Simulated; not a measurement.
**A point defect in TiO2: densities and their changes**

Supercell: a = 9.16 Å, b = 9.16 Å, c = 12.27 Å, α = 90.00°, β = 90.00°, γ = 120.00°.

Method: DFT PBE, scalar-relativistic, plane waves, PAW.

Core electrons are frozen (PAW), so the maps are meaningful between the atoms, not at the nuclei.

### 1. The defect

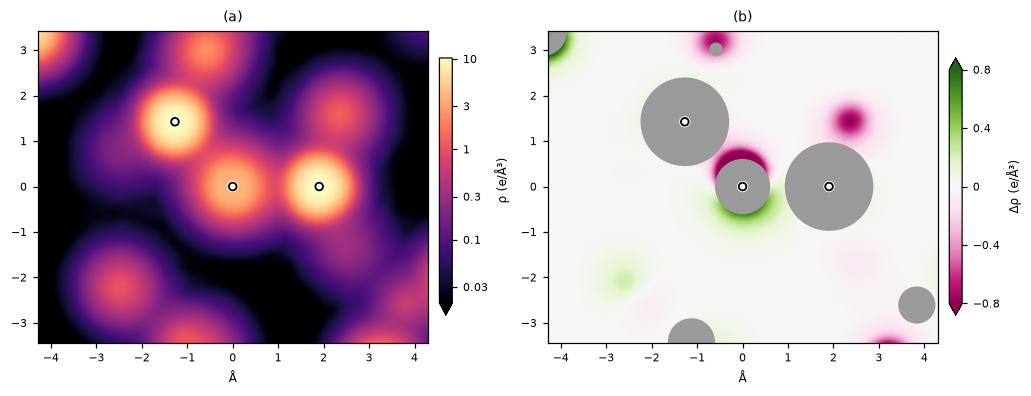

A point defect in TiO2, in a 54-site supercell (relaxed): (a) valence pseudo-density and (b) its difference from the perfect crystal, on a plane through the defect site (centre) and two of its neighbours; periodic copies of the defect may show near the edges. Circles mark nuclei; grey discs cover the cores in (b).

Host space group P3_121; k mesh 3×3×1, Gaussian smearing of 0.05 eV; spin-polarised. Periodic copies of the defect are only 9.2 Å apart, so its states may overlap. The defect started at one place with small seeded moments; other sites and spin states weren't tried.

Which defect is it: a titanium vacancy, interstitial H or N on an oxygen site?

Answer. N on an oxygen site: the site holds an atom whose density differs from that of its host twins. Counted by group (filled d shells left out), the cell holds 1 valence electron fewer than the perfect one.

### 2. Spin

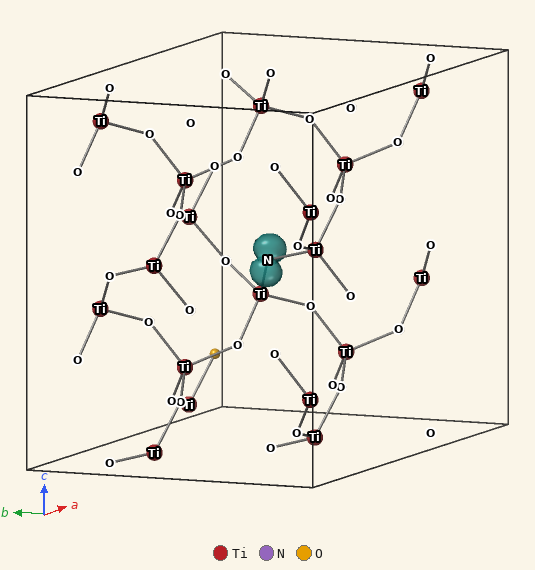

N on an oxygen site in TiO2 (54-site supercell, relaxed). Spin density (up less down): teal surfaces at +0.2, none at −0.2 e/Å³, in the supercell (defect at the centre) seen at an oblique angle.

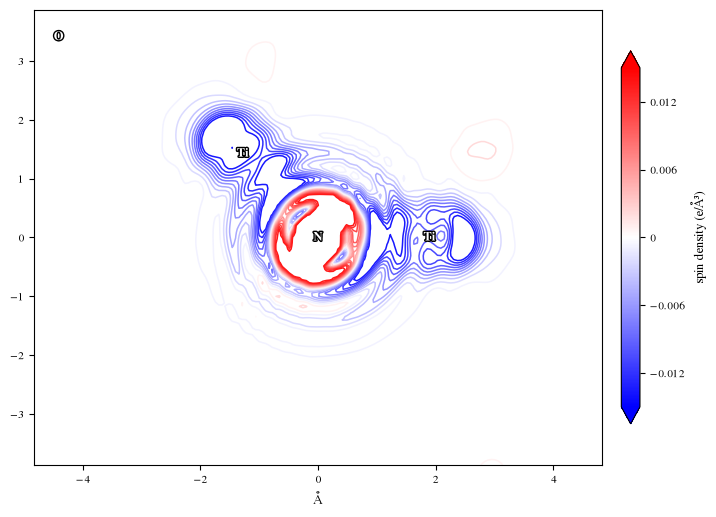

Also shown: a map on a plane through the defect site (centre) and two of its neighbours; periodic copies of the defect may show near the edges.

What does the spin density show?

Answer. The supercell carries 1.0 μB.
- The unpaired spin is localised: over 95 % of it stands above the even share that like atoms far from the site hold, and about 80 % lies on the three atoms within 2.3 Å of the site, out of 54. The largest shares are on the N atom at the site (85 %).
- Shares are sums over atomic cells sized by the Bader volumes, so neighbours' cells catch the tails of the central atom's orbitals, and their own moments can be near zero or opposite.

### 3. States near the Fermi level

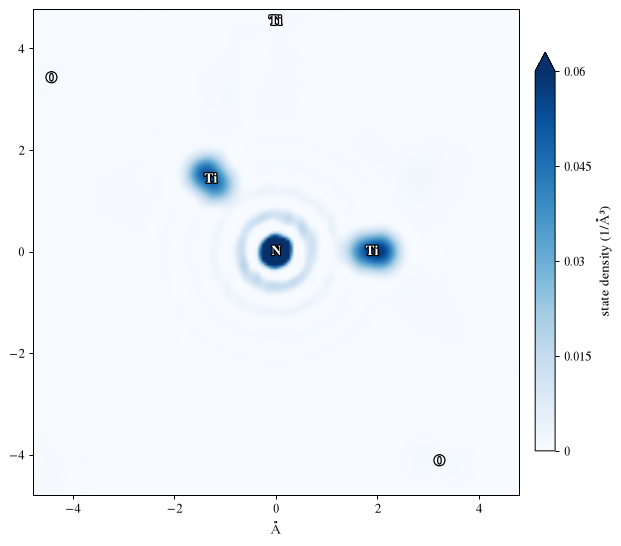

N on an oxygen site in TiO2 (54-site supercell, relaxed). Density of the Kohn–Sham states between +0.28 and +0.35 eV from the Fermi level (set midway between the highest filled and lowest empty level), scaled to one electron: a map on a plane through the defect site (centre) and two of its neighbours; periodic copies of the defect may show near the edges.

Describe this state.

Answer. The state is localised: over 95 % of it stands above the even share that like atoms far from the site hold, and about 75 % lies on the three atoms within 2.3 Å of the site, out of 54. The largest shares are on the N atom at the site (65 %), two Ti atoms 1.9 Å from the site (10 % together) and one O atom 3.0 Å from the site (under 10 %). Shares are sums over atomic cells sized by the Bader volumes. Projected on a minimal set of atomic orbitals, a measure other than the cells, its character is N 2p (60 %), Ti 3d (20 %) and O 2p (15 %). The window holds 1 spin-orbital, empty, all of one spin. The perfect supercell's gap on this k mesh is 3.9 eV (semilocal functionals narrow gaps, and a coarse mesh can miss the band edges).

### 4. Another window

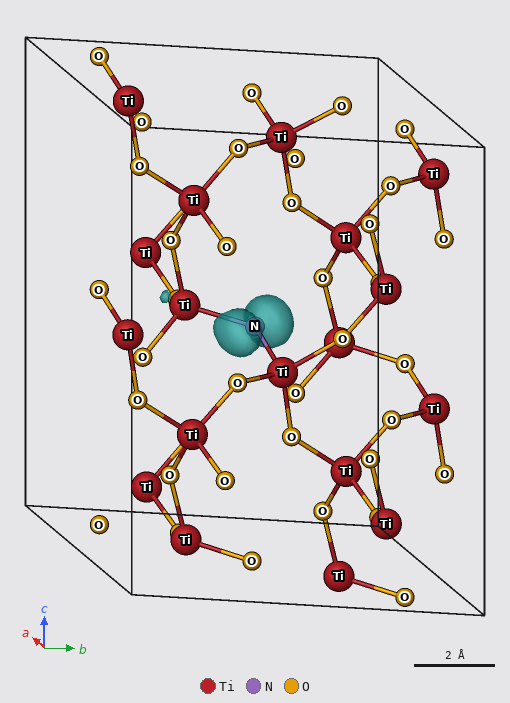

N on an oxygen site in TiO2 (54-site supercell, relaxed). Density of the Kohn–Sham states between −0.35 and −0.28 eV from the Fermi level (set midway between the highest filled and lowest empty level), scaled to one electron: teal surface at 0.08 1/Å³, in the supercell (defect at the centre) seen at an oblique angle.

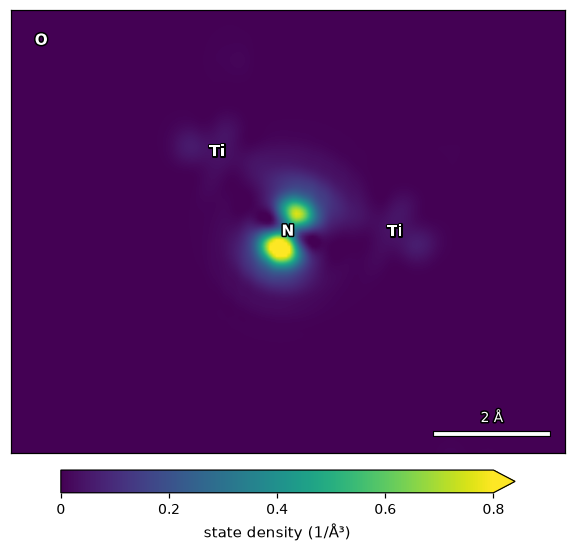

Second picture: a map on a plane through the defect site (centre) and two of its neighbours; periodic copies of the defect may show near the edges.

Is this a localised defect state, and where does it sit?

Answer. The state is localised: about 95 % of it stands above the even share that like atoms far from the site hold, and about 70 % lies on the three atoms within 2.3 Å of the site, out of 54. The largest shares are on the N atom at the site (65 %) and one O atom 3.0 Å from the site (under 10 %).
- Shares are sums over atomic cells sized by the Bader volumes.
- Projected on a minimal set of atomic orbitals, a measure other than the cells, its character is N 2p (60 %), O 2p (20 %) and Ti 3d (15 %).
- The window holds 1 spin-orbital, filled, all of one spin.
- The perfect supercell's gap on this k mesh is 3.9 eV (semilocal functionals narrow gaps, and a coarse mesh can miss the band edges).

### 5. Changing the charge

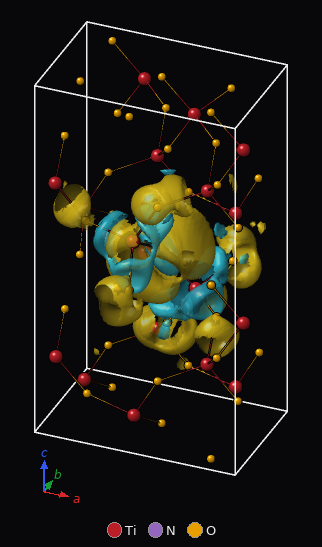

N on an oxygen site in TiO2 (54-site supercell, charge −1 at the neutral defect's positions). Change of density from the neutral defect, for each electron added, positive where density is gained: yellow surfaces at +0.006 and cyan ones at −0.006 1/Å³, in the supercell (defect at the centre) seen slightly off an axis (the regions close to the nuclei are left out). Cores are masked to 1.0 Å (Ti), 0.6 Å (N) and 0.6 Å (O).

Host space group P3_121; k mesh 3×3×1, Gaussian smearing of 0.05 eV; spin-polarised; the charge is compensated by a uniform background, with no correction for the cell's size. Periodic copies of the defect are only 9.2 Å apart, so its states may overlap. The defect started at one place with small seeded moments; other sites and spin states weren't tried.

Where does the charge come from or go?

Answer. The map is the change of the whole density, so it holds the host's screening as well as the carrier: about 35 % of it stands above the even share that like atoms far from the site hold, and about 35 % lies on the three atoms within 2.3 Å of the site, out of 54. The largest shares are on the N atom at the site (30 %).
- Shares are sums over atomic cells sized by the Bader volumes.
- The moment goes from 1.0 to 0.0 μB.
- The moment changes by about one μB, so the electron added is of one spin; this alone doesn't say whether it belongs to the defect or to a host band.

Run times: 6.5 min (neutral defect), 22 s (perfect supercell), 4.5 min (state densities) and 5.9 min (charged defect), on 8 threads of Arm Neoverse N1, with other jobs on the host.
